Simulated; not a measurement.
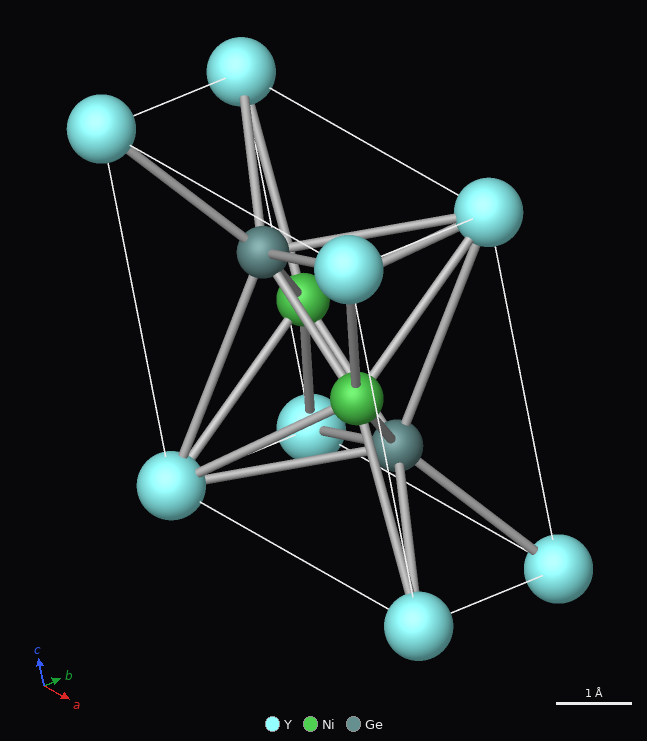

Structure drawing (ball-and-stick), viewed slightly off an axis. The edges of the cell (the run's own, in a reduced setting) are marked.

```xyz
5
Lattice="4.0397 0.0000 0.0000 0.0000 4.0397 0.0000 -2.0198 -2.0198 4.8721" Properties=species:S:1:pos:R:3 pbc="T T T"
Y     0.0000    0.0000    0.0000
Ni    2.0198    0.0000    2.4361
Ni    0.0000    2.0198    2.4361
Ge    2.0198    2.0198    1.2619
Ge    0.0000    0.0000    3.6102
```

Calculation details: DFT r2SCAN, scalar-relativistic, plane waves, PAW; an energy cutoff of 500 eV, k-points about 0.18 Å⁻¹ apart, Gaussian smearing of 0.1 eV, no spin polarisation (a spin-restricted run, not always the ground state).

State the Bader charges by element.

Answer. Y +1.74 e; Ni -0.36 e; Ge -0.51 e.

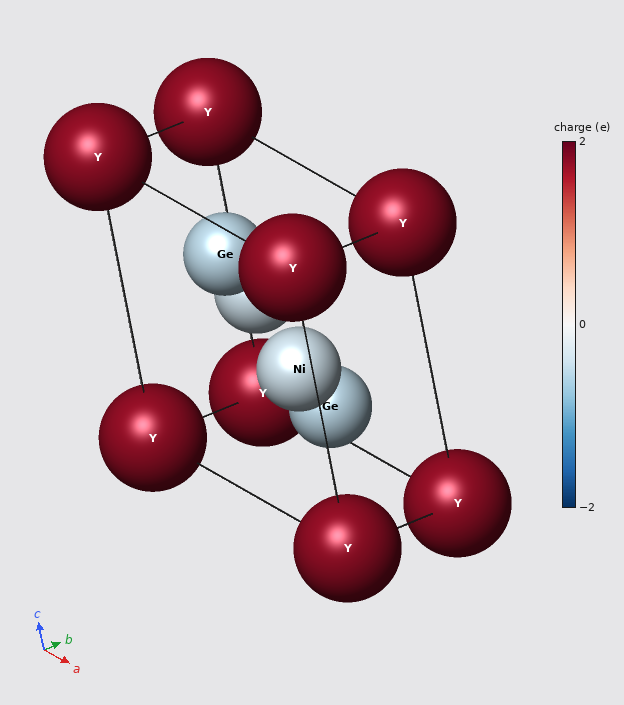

The atoms coloured by those charges.

The cell started as a structure listed in the Materials Project. Earlier steps of the study may have refined or changed the cell and positions. The program was used for an electronic-structure calculation on it.

Time and hardware: the r2SCAN single point behind this (5 atoms in its input) took 4.5 min of wall time on one thread (processor not recorded). The program was a development build.
